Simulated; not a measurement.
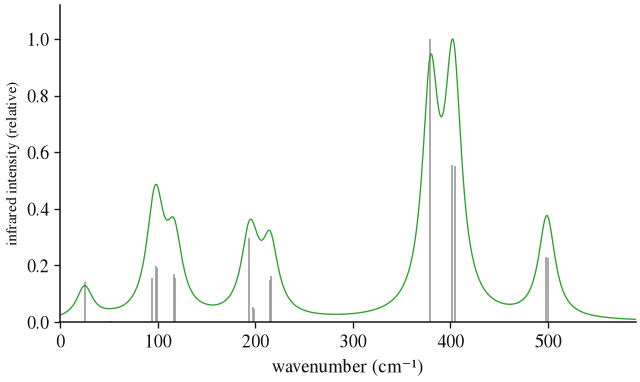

Computed with an electronic-structure code: infrared-active and silent optical phonons at the zone centre of an insulator with atoms at rest in the given cell, intensity summed over the level, zero macroscopic field, imaginary frequencies are negative; PAW. Level: PBE, no spin polarisation.

```json
{"setting": "wave cutoff", "value": "420 eV"}
{"setting": "k mesh", "value": "6×4×4"}
{"setting": "occupations", "value": "fixed"}
{"setting": "pressure", "value": "0 GPa"}
```

The given structure:
```cif
data_structure
_symmetry_space_group_name_H-M 'P 1'
_symmetry_Int_Tables_number 1
_cell_length_a 5.1789
_cell_length_b 5.2035
_cell_length_c 8.3970
_cell_angle_alpha 90.000
_cell_angle_beta 90.000
_cell_angle_gamma 90.000
_cell_volume 226.28
loop_
_atom_site_label
_atom_site_type_symbol
_atom_site_fract_x
_atom_site_fract_y
_atom_site_fract_z
_atom_site_occupancy
Ge1 Ge 0.21703 0.53418 0.12485 1
Ge2 Ge 0.28297 0.46582 0.62485 1
Ge3 Ge 0.71703 0.96582 0.87515 1
Ge4 Ge 0.78297 0.03418 0.37515 1
F1 F 0.97225 0.64110 0.97213 1
F2 F 0.52775 0.35890 0.47213 1
F3 F 0.47225 0.85890 0.02787 1
F4 F 0.02775 0.14110 0.52787 1
F5 F 0.10808 0.77592 0.27791 1
F6 F 0.39192 0.22408 0.77791 1
F7 F 0.60808 0.72408 0.72209 1
F8 F 0.89192 0.27592 0.22209 1
```

Figure. Infrared spectrum of the zone-centre phonons for GeF₂, space group P2_12_12_1 (No. 19). Lines are broadened by Lorentzians of 20 cm⁻¹ full width; the spectrum is scaled to its strongest line. These are zero-field (TO) frequencies; inactive modes don't show.

The strongest infrared line is at 379.6 cm⁻¹, followed by 401.4 (56 % of it), 404.4 (55 % of it) and 193.5 (30 % of it).

Timing: the PBE phonon run behind this needed 20 min (wall time) on one thread of Intel Xeon 6975P-C (Granite Rapids), with a peak memory of 2.2 GiB. Launch command: `dft run input.yaml --threads 1 --pin off --max-ram 2560MiB --backend cpu --events-out ev --progress --plain --runs-dir out`. The host was shared with other jobs. The program was a development build.
